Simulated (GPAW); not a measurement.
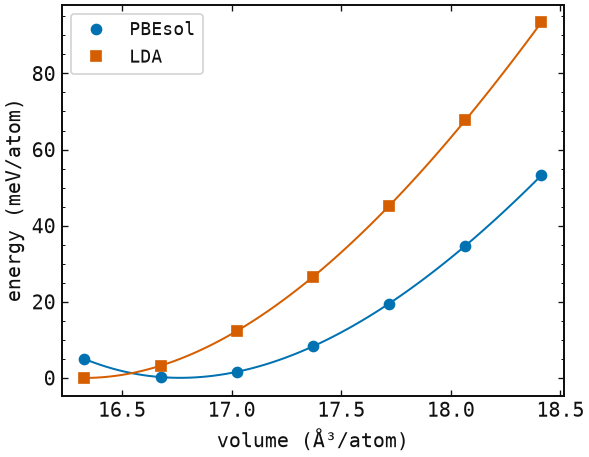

The plot gives the computed energy against volume, with one curve for each functional, for Ag₃Au (space group Pm-3m).

How it was computed, with GPAW 26.7.0: PAW DFT in plane waves, on a grid or in atomic orbitals, no spin polarisation; energies at scaled volumes of the given cell, shape and fractions fixed, counted from the fit's minimum, third-order Birch-Murnaghan fit. All runs: no spin polarisation.

occupations Fermi–Dirac; smearing width 0.05 eV; wave cutoff 600 eV.

Settings that differ: PBEsol: k mesh 7×7×7, potentials PAW-data-sets-made-by gpaw-setup-for-the-functional; LDA: k mesh 5×5×5, potentials GPAW-PAW-data-sets-(gpaw-data-1.2.1).

Order the curves by fitted equilibrium volume, smallest first.

Answer. LDA 16.330, PBEsol 16.765 Å³/atom.

Order the curves by fitted bulk modulus, smallest first.

Answer. PBEsol 131.6, LDA 147.0 GPa.

Note: the fit and the printed pressures may not fully agree, or the minimum may lie near the end of the range (LDA); spin-orbit coupling left out, heavy elements.

The computed values:

PBEsol:
```csv
volume (Å³/atom),energy (meV/atom)
16.33,4.96
16.68,0.20
17.02,1.58
17.37,8.26
17.72,19.52
18.07,34.69
18.41,53.21
```

LDA:
```csv
volume (Å³/atom),energy (meV/atom)
16.33,0.00
16.68,3.20
17.02,12.30
17.37,26.51
17.72,45.16
18.07,67.64
18.41,93.42
```

Wall times with 4 atoms in the input: LDA equation of state, 2.5 min; PBEsol equation of state, 5.5 min. They ran on one thread of Arm Neoverse V2. Each time covers all that its run computed. The hosts were shared, so the times are rough.
